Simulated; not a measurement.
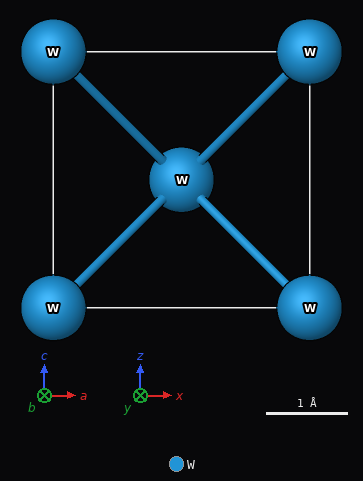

Energy scan for a crystal of W (Im-3m), in which the cell is strained in shear in the xz plane, with the atoms kept at their fractional coordinates. x, y and z are the Cartesian axes of the input. The picture shows the reference cell. A ball-and-stick model of the conventional cell (2 times the calculation's cell), seen along the b axis. Lengths and directions refer to the drawn axes.

All numbers below come from DFT PBE, scalar-relativistic, plane waves, PAW. (plane-wave cutoff 420 eV; k-point mesh 20 × 20 × 20; occupations gaussian; smearing width 0.15 eV; no spin polarisation). Energies (free energies at the smearing named) are counted from the cell as listed in its source, which wasn't relaxed.

The input:
```yaml
crystal:
  lattice:
    - [-1.5973, 1.5973, 1.5973]
    - [1.5973, -1.5973, 1.5973]
    - [1.5973, 1.5973, -1.5973]
  atoms:
    - { symbol: W, position: [0.0, 0.0, 0.0] }
basis:
  ecutwfc: 420
kpoints:
  mp_grid: { grid: [20, 20, 20] }
hamiltonian:
  xc: pbe
scf:
  occupations: { method: gaussian, width: 0.15 }
output:
  forces: true
  stress: true
  eigenvalues: true
  write_density: true
  write_potential: true
  elf: true
  volumetric_format: npy
```

Command:
```bash
dft run input.yaml --threads 1 --pin off --max-ram 2560MiB --backend cpu --events-out ev --progress --plain --runs-dir out
```

### Predict the energy profile (the strain: −0.0600, −0.0450, −0.0300, −0.0150, 0.0000, 0.0075, 0.0150, 0.0225, 0.0300, 0.0375, 0.0450, 0.0525, 0.0600).

| engineering shear strain | energy change (meV/atom) |
| --- | --- |
| −0.0600 | 25.8 |
| −0.0450 | 14.6 |
| −0.0300 | 6.5 |
| −0.0150 | 1.6 |
| 0.0000 | 0.0 |
| 0.0075 | 0.4 |
| 0.0150 | 1.6 |
| 0.0225 | 3.7 |
| 0.0300 | 6.5 |
| 0.0375 | 10.1 |
| 0.0450 | 14.6 |
| 0.0525 | 19.8 |
| 0.0600 | 25.8 |

Points that are alike by symmetry were computed once.

Of the computed points the lowest is at the strain 0.00, 0.0 meV/atom. The unrelaxed reference is under a pressure of −3.1 GPa. The distortion takes the space group from Im-3m to Fmmm. At the strain −0.06 the cell of the drawing goes a 3.195 → 3.196 Å, c 3.195 → 3.196 Å, β 90.0° → 93.4°.

Time and hardware: 9 of the runs behind this (PBE single point) needed 2.6 to 18 s of wall time each (median 12 s), on one thread of Arm Neoverse V1 or Arm Neoverse V2. The hosts were shared with other jobs. The program was a development build.
